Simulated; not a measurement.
## Run report: Al, geometry relaxation (part 1 of 2)

System: Al (defect cell, 26 atoms in the cell).
Method: DFT PBE, scalar-relativistic, plane waves, PAW, no spin polarisation.

The structure derives from an entry of the Crystallography Open Database.

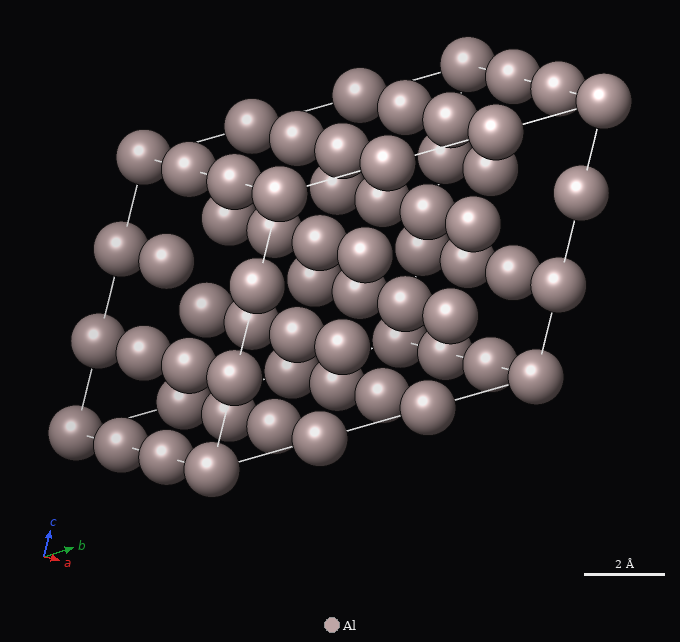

Fig. 1: The structure as given in the input (spheres-only view of the cell of the calculation, seen slightly off an axis).

**The input**
```yaml
crystal:
  lattice:
    - [0.0, 6.062185216, -6.062185216]
    - [6.062185216, 6.062185216, 0.0]
    - [6.062185216, 0.0, -6.062185216]
  atoms:
    - { symbol: Al, position: [0.6666666667, 0.3333333333, 0.6666666667] }
    - { symbol: Al, position: [0.6666666667, 0.6666666667, 0.6666666667] }
    - { symbol: Al, position: [0.3333333333, 1.0, 0.6666666667] }
    - { symbol: Al, position: [0.3333333333, 0.3333333333, 0.6666666667] }
    - { symbol: Al, position: [0.3333333333, 0.6666666667, 0.6666666667] }
    - { symbol: Al, position: [0.0, 0.0, 0.6666666667] }
    - { symbol: Al, position: [0.0, 0.3333333333, 0.6666666667] }
    - { symbol: Al, position: [0.0, 0.6666666667, 0.6666666667] }
    - { symbol: Al, position: [0.6666666667, 1.0, 0.3333333333] }
    - { symbol: Al, position: [0.6666666667, 0.3333333333, 0.3333333333] }
    - { symbol: Al, position: [0.6666666667, 0.6666666667, 0.3333333333] }
    - { symbol: Al, position: [0.3333333333, 0.0, 0.3333333333] }
    - { symbol: Al, position: [0.3333333333, 0.3333333333, 0.3333333333] }
    - { symbol: Al, position: [0.3333333333, 0.6666666667, 0.3333333333] }
    - { symbol: Al, position: [0.0, 0.0, 0.3333333333] }
    - { symbol: Al, position: [0.0, 0.3333333333, 0.3333333333] }
    - { symbol: Al, position: [0.0, 0.6666666667, 0.3333333333] }
    - { symbol: Al, position: [0.6666666667, 0.0, 0.0] }
    - { symbol: Al, position: [0.6666666667, 0.3333333333, 0.0] }
    - { symbol: Al, position: [0.6666666667, 0.6666666667, 0.0] }
    - { symbol: Al, position: [0.3333333333, 0.0, 0.0] }
    - { symbol: Al, position: [0.3333333333, 0.3333333333, 0.0] }
    - { symbol: Al, position: [0.3333333333, 0.6666666667, 0.0] }
    - { symbol: Al, position: [0.0, 0.0, 0.0] }
    - { symbol: Al, position: [0.0, 0.3333333333, 0.0] }
    - { symbol: Al, position: [0.0, 0.6666666667, 0.0] }
basis:
  ecutwfc: 420
  xc_grid: 2
kpoints:
  mp_grid: { grid: [4, 4, 4], shift: [0.0, 0.0, 0.0] }
hamiltonian:
  xc: pbe
scf:
  occupations: { method: gaussian, width: 0.1 }
output:
  forces: true
  stress: false
  eigenvalues: true
  write_density: true
  write_potential: true
  elf: true
  volumetric_format: npy
relax:
  adjacent_minimum: "off"
  f_tol: 0.025
  max_steps: 60
```

Launch command:
```bash
dft run input.yaml --threads 4 --pin off --max-ram 10240MiB --backend cpu --events-out ev --progress --plain --runs-dir out
```

**Log**
```
Engine: dft, x86_64-unknown-linux-gnu
Pseudopotentials: kind: paw
Pseudopotential: Al, paw, valence charge 3, recommended cutoff 420 eV (normal), Al.paw
Functional definition: PBE
  parameter kappa = 0.804
  parameter beta = 0.06672455060314922
  exchange = pbe_x(kappa = kappa, mu = beta*pi^2/3)
  correlation = pbe_c(beta = beta)
Crystal: 26 atoms, lattice volume = 445.572 Å³
Basis set: ecut = 420 eV, 8657 PW (Γ), exchange–correlation on 120×120×120 points (8 copies of the dense FFT grid, shifted against one another)
Bands: 65, of which v1, the nominal top of the filled ones, is band 39 counted from 1 (38 counted from 0)
Symmetry: 48 space group operations
Space group: Fm-3m (ITA 225), of the structure as read, at distance tolerance 7.6e-5 Å
k-points: 8 of 64
Non-local potential: Al, projectors of the file, l = 0: 2, l = 1: 2, l = 2: 1
PAW form: soft (Blöchl's): semilocal exchange-correlation on the pseudo side does not see the compensation charge
PAW one-centre angular grid: Al, 110 points (default); XC on 64 Gauss nodes
Initial density: superposition of atomic densities (neutral atoms: chi_scale 0, normalization atom), corrected by the library's trained network
Initial wavefunctions: pseudopotential atomic-orbital guess
Functional: x = pbe(κ = 0.804, μ = 0.2195149727645171), c = pbe(β = 0.06672455060314922)
SCF iter   1: F=—  HF=-13974.360725 eV  |F-HF|=—  |Δ(HF+E_count)|=         —  Δρ=1.15e-3  dr2=1.50e-2  ethr=1.77e-3  ⟨swp⟩=7.0  Hψ=2558  notcnv=0  defer=5
preconditioner: auto → Kerker (q_TF=auto, 2.041 Å⁻¹)  [metal: Δε(μ)=0.042 eV  Ē_g=6.611 eV  σ=0.100 eV  W_gap=0.23  n_scr=58 (ndim 8)  ℏωp=15.5 eV  f_vac=0.000  D(μ)=8.93/eV (n_scr^D=58)]
SCF iter   2: F=—  HF=-13974.359632 eV  |F-HF|=—  |Δ(HF+E_count)|=   1.09e-3  Δρ=6.95e-4  dr2=4.57e-3  ethr=1.92e-5  ⟨swp⟩=2.0  Hψ=897  notcnv=0  defer=7
SCF iter   3: F=—  HF=-13974.359396 eV  |F-HF|=—  |Δ(HF+E_count)|=   2.36e-4  Δρ=9.27e-5  dr2=9.15e-5  ethr=5.86e-6  ⟨swp⟩=2.1  Hψ=657  notcnv=0  defer=7
SCF iter   4: F=—  HF=-13974.359414 eV  |F-HF|=—  |Δ(HF+E_count)|=   1.73e-5  Δρ=3.62e-5  dr2=1.83e-5  ethr=1.17e-7  ⟨swp⟩=2.0  Hψ=646  notcnv=0  defer=7
iter 5 did not close the SCF: its close was put off for the readings that it lacked (scf_convergence_deferred on its scf_iter line)
SCF iter   5: F=-13974.359420 eV  HF=-13974.359420 eV  |F-HF|=8.22e-8  |Δ(HF+E_count)|=   6.40e-6  Δρ=1.04e-5  dr2=1.58e-6  ethr=2.34e-8  ⟨swp⟩=2.0  Hψ=664  notcnv=0  defer=7
SCF iter   6: F=-13974.359420 eV  HF=-13974.359420 eV  |F-HF|=1.22e-8  |Δ(HF+E_count)|=   5.03e-7  Δρ=2.76e-6  dr2=7.29e-8  ethr=2.03e-9  ⟨swp⟩=20.4  Hψ=4362  notcnv=0
SCF 1 converged in 6 iterations: F = -13974.359420 eV  dr2 = 7.29e-8
  greatest PAW one-centre occupation: 0.450 electrons in one spin orbital (limit 2), on the Al atom at site 5 (counted from 0), in its partial waves of l = 0
relax step   1: F+E_penalty+E_count = -13974.35942041 eV  Δ(F+E_penalty+E_count) = +0.000e0 eV  max|allowed force component| = 8.382e-2 eV/Å  Δτ_max = 0.0000 Å  (6 SCF iters, dr2 threshold 1.56e-5 eV, accepted)
Initial density: handed on by an earlier stage of this run
Initial wavefunctions: those handed on with the density
iter 1 solved again at ethr=4.73e-5 eV; its pass at ethr=3.10e-3 eV (dr2=3.69e-2 eV) is discarded
SCF iter   1: F=—  HF=-13974.382177 eV  |F-HF|=—  |Δ(HF+E_count)|=         —  Δρ=1.20e-3  dr2=3.93e-2  ethr=4.73e-5  ⟨swp⟩=1.0  Hψ=1340  notcnv=0  defer=119
preconditioner: auto → Resta (q_TF=auto, 2.041 Å⁻¹)  ε∞=6.5  [insulator: Δε(μ)=0.137 eV  Ē_g=6.600 eV  σ=0.100 eV  W_gap=0.57  n_scr=58 (ndim 8)  ℏωp=15.5 eV  f_vac=0.000  D(μ)=9.99/eV (n_scr^D=58)  ε∞_Penn≈6.5]
SCF iter   2: F=—  HF=-13974.374667 eV  |F-HF|=—  |Δ(HF+E_count)|=   7.51e-3  Δρ=4.57e-4  dr2=3.75e-3  ethr=4.73e-5  ⟨swp⟩=2.6  Hψ=596  notcnv=0  defer=119
SCF iter   3: F=—  HF=-13974.373850 eV  |F-HF|=—  |Δ(HF+E_count)|=   8.17e-4  Δρ=1.09e-4  dr2=7.27e-5  ethr=4.81e-6  ⟨swp⟩=2.0  Hψ=578  notcnv=0  defer=119
SCF iter   4: F=—  HF=-13974.374413 eV  |F-HF|=—  |Δ(HF+E_count)|=   5.63e-4  Δρ=2.13e-5  dr2=3.38e-6  ethr=9.32e-8  ⟨swp⟩=2.0  Hψ=687  notcnv=0  defer=119
SCF iter   5: F=—  HF=-13974.374413 eV  |F-HF|=—  |Δ(HF+E_count)|=   2.72e-7  Δρ=5.60e-6  dr2=1.97e-7  ethr=4.34e-9  ⟨swp⟩=2.0  Hψ=618  notcnv=0  defer=119
SCF iter   6: F=-13974.374413 eV  HF=-13974.374413 eV  |F-HF|=2.64e-10  |Δ(HF+E_count)|=   3.87e-9  Δρ=6.92e-7  dr2=3.39e-9  ethr=1.28e-10  ⟨swp⟩=17.6  Hψ=3724  notcnv=0
SCF 2 converged in 6 iterations: F = -13974.374413 eV  dr2 = 3.39e-9
  greatest PAW one-centre occupation: 0.450 electrons in one spin orbital (limit 2), on the Al atom at site 17 (counted from 0), in its partial waves of l = 0
relax step   2: F+E_penalty+E_count = -13974.37441259 eV  Δ(F+E_penalty+E_count) = -1.499e-2 eV  max|allowed force component| = 2.518e-2 eV/Å  Δτ_max = 0.0234 Å  (6 SCF iters, accepted)
SCF iter   1: F=—  HF=-13974.374588 eV  |F-HF|=—  |Δ(HF+E_count)|=         —  Δρ=1.86e-4  dr2=1.11e-3  ethr=1.18e-5  ⟨swp⟩=2.0  Hψ=959  notcnv=0  defer=49
preconditioner: auto → Resta (q_TF=auto, 2.041 Å⁻¹)  ε∞=6.5  [insulator: Δε(μ)=0.133 eV  Ē_g=6.600 eV  σ=0.100 eV  W_gap=0.53  n_scr=58 (ndim 8)  ℏωp=15.5 eV  f_vac=0.000  D(μ)=9.86/eV (n_scr^D=58)  ε∞_Penn≈6.5]
SCF iter   2: F=—  HF=-13974.374393 eV  |F-HF|=—  |Δ(HF+E_count)|=   1.95e-4  Δρ=6.61e-5  dr2=7.70e-5  ethr=1.42e-6  ⟨swp⟩=1.1  Hψ=601  notcnv=0  defer=47
SCF iter   3: F=—  HF=-13974.374974 eV  |F-HF|=—  |Δ(HF+E_count)|=   5.81e-4  Δρ=1.98e-5  dr2=2.87e-6  ethr=9.87e-8  ⟨swp⟩=2.2  Hψ=580  notcnv=0  defer=47
SCF iter   4: F=—  HF=-13974.374974 eV  |F-HF|=—  |Δ(HF+E_count)|=   5.52e-7  Δρ=4.21e-6  dr2=1.47e-7  ethr=3.68e-9  ⟨swp⟩=2.2  Hψ=674  notcnv=0  defer=47
SCF iter   5: F=-13974.374974 eV  HF=-13974.374974 eV  |F-HF|=8.68e-10  |Δ(HF+E_count)|=   1.70e-8  Δρ=8.87e-7  dr2=4.00e-9  ethr=1.28e-10  ⟨swp⟩=14.8  Hψ=3329  notcnv=0
SCF 3 converged in 5 iterations: F = -13974.374974 eV  dr2 = 4.00e-9
  greatest PAW one-centre occupation: 0.450 electrons in one spin orbital (limit 2), on the Al atom at site 19 (counted from 0), in its partial waves of l = 0
relax step   3: F+E_penalty+E_count = -13974.37497368 eV  Δ(F+E_penalty+E_count) = -5.611e-4 eV  max|allowed force component| = 5.204e-4 eV/Å  Δτ_max = 0.0033 Å  (5 SCF iters, accepted)
```

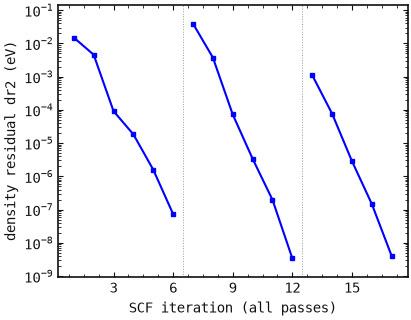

Fig. 2: Convergence of the self-consistent field: density residual dr2 against the SCF iteration. The dotted lines part the SCF passes of the relaxation: geometry steps, rejected trials and re-solves on a re-selected basis. The passes take 6, 6 and 5 iterations.

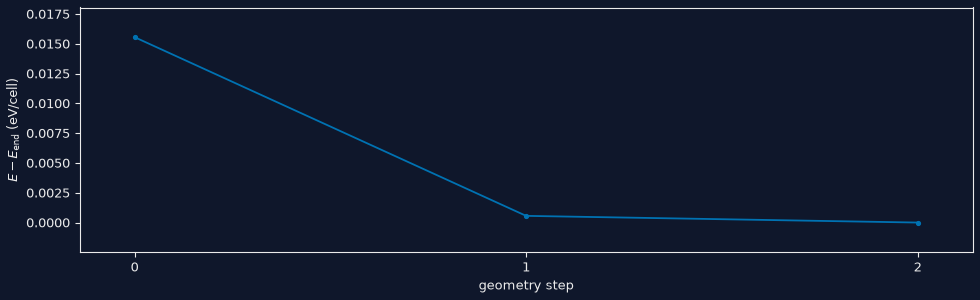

Fig. 3: Progress of the relaxation, step by step (the first geometry is step 0 here and step 1 in the log).

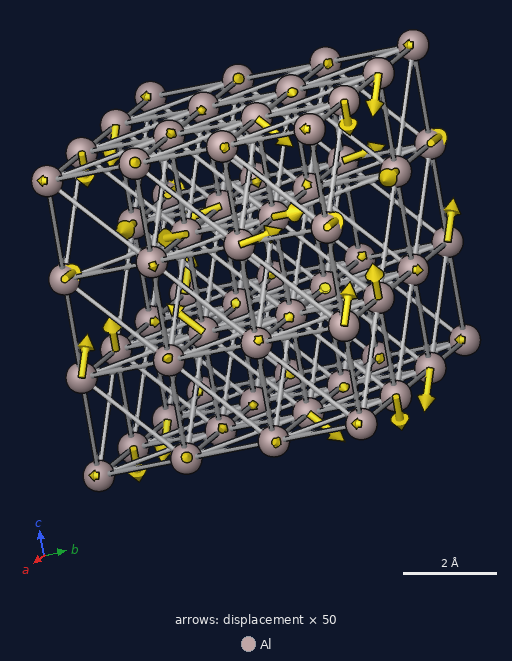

Fig. 4: The starting structure with the displacements as yellow arrows, magnified 50 times (ball-and-stick view of the cell of the calculation, seen slightly off an axis). The largest moves, 0.021 Å, are those of 12 atoms (Al1, Al2, Al3, Al4 and others). The lattice vectors keep their values. Distances before and after: Al10–Al20 2.858 → 2.899 Å, Al10–Al15 2.858 → 2.837 Å, Al10–Al11 2.858 → 2.868 Å, Al13–Al16 2.858 → 2.864 Å. After 2 geometry steps the energy has fallen by 15.6 meV per cell of the calculation. The largest force component goes from 0.084 to 0.00052 eV/Å. (Atoms are counted from 1 in the order of the input.)

```
SCF converged after 5 iterations
Free energy (F): -13974.374974 eV
Harris-Foulkes:  -13974.374974 eV  (|F-HF|=8.68e-10)
Internal energy: -13974.325750 eV  (E = F + TS)
E sigma→0 (E₀):  -13974.350362 eV
Entropy (-TS):   -0.049224 eV (-1.893 meV/atom)
Fermi energy:    7.436125 eV
--- Per-component energies (eV) ---
  E_band       = 246.721599
  E_kinetic    = 584.332390
  E_local      = 198.107335  (includes V_loc(G=0)·N_el)
  E_nonlocal   = 269.221143
  E_hartree    = 18.879454
  E_xc         = -1029.145031
  E_vxc        = -747.693089  (∫ρ·V_xc dr)
  E_paw        = -12150.532115  (= ΣΔE_a)
  E_vpaw       = -95.005234  (= ΣTr[D̂ρ^β])
  E_aug_tail   = -0.000057  (compensation charges beyond the density's cutoff)
  E_ewald      = -1865.188868
  E_smearing   = -0.049224  (= −TS)
  E_closure    = 0.000000  (closes the sum)
  Σ components = -13974.374974   (vs F -13974.374974, Δ=0.00e0)
--- Forces (eV/Å), atoms counted from 1 ---
  atom   1  Al    -0.00007237    -0.00007237    -0.00000000
  atom   2  Al     0.00007237     0.00007237    -0.00000000
  atom   3  Al    -0.00000000     0.00007237    -0.00007237
  atom   4  Al    -0.00007237     0.00000000    -0.00007237
  atom   5  Al    -0.00000371     0.00000371     0.00000371
  atom   6  Al    -0.00000000    -0.00007237     0.00007237
  atom   7  Al     0.00000371    -0.00000371    -0.00000371
  atom   8  Al     0.00007237     0.00000000     0.00007237
  atom   9  Al     0.00007237    -0.00000000    -0.00007237
  atom  10  Al     0.00000000    -0.00007237    -0.00007237
  atom  11  Al     0.00000371    -0.00000371     0.00000371
  atom  12  Al    -0.00000371    -0.00000371    -0.00000371
  atom  13  Al    -0.00000000     0.00000000     0.00052043
  atom  14  Al     0.00000371     0.00000371    -0.00000371
  atom  15  Al     0.00007237    -0.00007237    -0.00000000
  atom  16  Al     0.00000000     0.00052043     0.00000000
  atom  17  Al    -0.00052043     0.00000000    -0.00000000
  atom  18  Al    -0.00007237     0.00000000     0.00007237
  atom  19  Al    -0.00000371     0.00000371    -0.00000371
  atom  20  Al    -0.00000000     0.00007237     0.00007237
  atom  21  Al    -0.00007237     0.00007237    -0.00000000
  atom  22  Al     0.00052043    -0.00000000    -0.00000000
  atom  23  Al    -0.00000000    -0.00052043     0.00000000
  atom  24  Al     0.00000371     0.00000371     0.00000371
  atom  25  Al    -0.00000371    -0.00000371     0.00000371
  atom  26  Al    -0.00000000    -0.00000000    -0.00052043
  max |Σ_I F_I| component: 1.18e-17 eV/Å
--- Band table (eV; the first three rows and the last of 8) ---
  k-point 0: bands = ["-3.4354", "-0.5755", "-0.5494", "-0.5494", "-0.5494", "-0.4759", "-0.4759", "-0.4759", "-0.1258", "0.4259", "0.4259", "0.5582", "0.5582", "0.5582", "1.5237", "4.2463", "4.2463", "4.2463", "4.3164", "4.3164", "4.3342", "4.3342", "4.3342", "4.6216", "4.6216", "4.6216", "5.0085", "6.4473", "6.4473", "6.4473", "6.4767", "6.5116", "6.5116", "6.6607", "6.6607", "6.6607", "7.0750", "7.0750", "7.0750", "7.9583", "7.9583", "7.9583", "7.9708", "7.9708", "7.9708", "7.9883", "7.9883", "7.9883", "8.0425", "8.0556", "8.2707", "8.2707", "8.2848", "8.2848", "8.2848", "8.6930", "8.6930", "8.6930", "10.2804", "12.1052", "12.1052", "12.1052", "12.2151", "12.2151", "12.3401"]
```

Cost: a run of the PBE relaxation behind this (26 atoms in its input) took 33 s of wall time on 4 threads of Intel Xeon at 2.5 GHz (Skylake/Cascade Lake), with a peak memory of 1.2 GiB. The host was shared, so the time is rough. The program was a development build.
